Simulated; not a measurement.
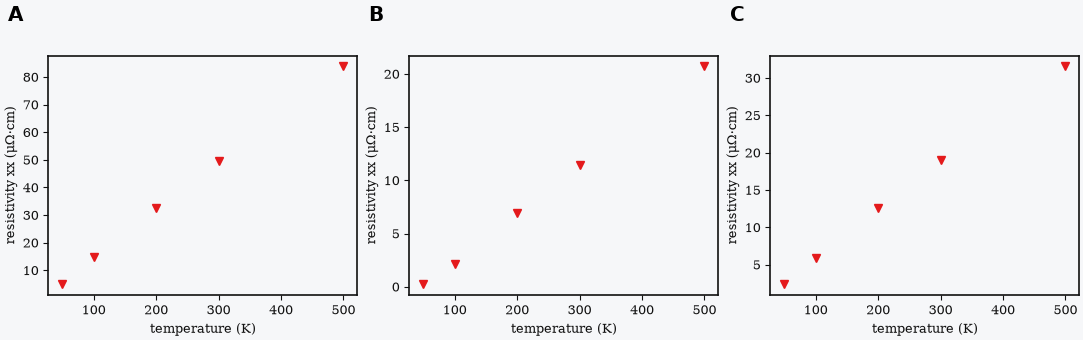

Each panel shows the resistivity xx against temperature for one of these solids: Lu, P6_3/mmc (No. 194), 27.4 Å³/atom; NbH₂, Fm-3m (No. 225), 7.7 Å³/atom; SrHg, Pm-3m (No. 221), 30.0 Å³/atom.

Calculation: plane-wave density functional theory, PAW datasets, Methfessel-Paxton smearing 0.2 eV: resistivity and Hall coefficient from the Boltzmann equation with scattering by harmonic phonons alone, displaced supercell. Level: PBEsol, no spin polarisation.

### Which panel belongs to which solid?

A is Lu (resistivity xx from 5.0 μΩ·cm to 83.9 μΩ·cm); B is NbH₂ (resistivity xx from 0.2 μΩ·cm to 20.7 μΩ·cm); C is SrHg (resistivity xx from 2.4 μΩ·cm to 31.6 μΩ·cm).

For Lu, limits of the calculation: no spin-orbit coupling, which matters for these elements; not converged in the fine mesh; small supercell, couplings not converged in it.

For NbH₂, limits of the calculation: not converged in the fine mesh; small supercell, couplings not converged in it.

For SrHg, limits of the calculation: no spin-orbit coupling, which matters for these elements; not converged in the fine mesh; small supercell, couplings not converged in it.

Timing: 3 timed runs behind this (PBEsol phonon) took 51 s to 3.6 min of wall time each, on 8 threads of AMD EPYC 7R43 (Zen 3) or Arm Neoverse V2. Launch command: `dft run input.yaml --threads 8 --pin off --max-ram 15360MiB --backend cpu --events-out ev --progress --plain --runs-dir out`. The hosts were shared, so the times are rough. The program was a development build.
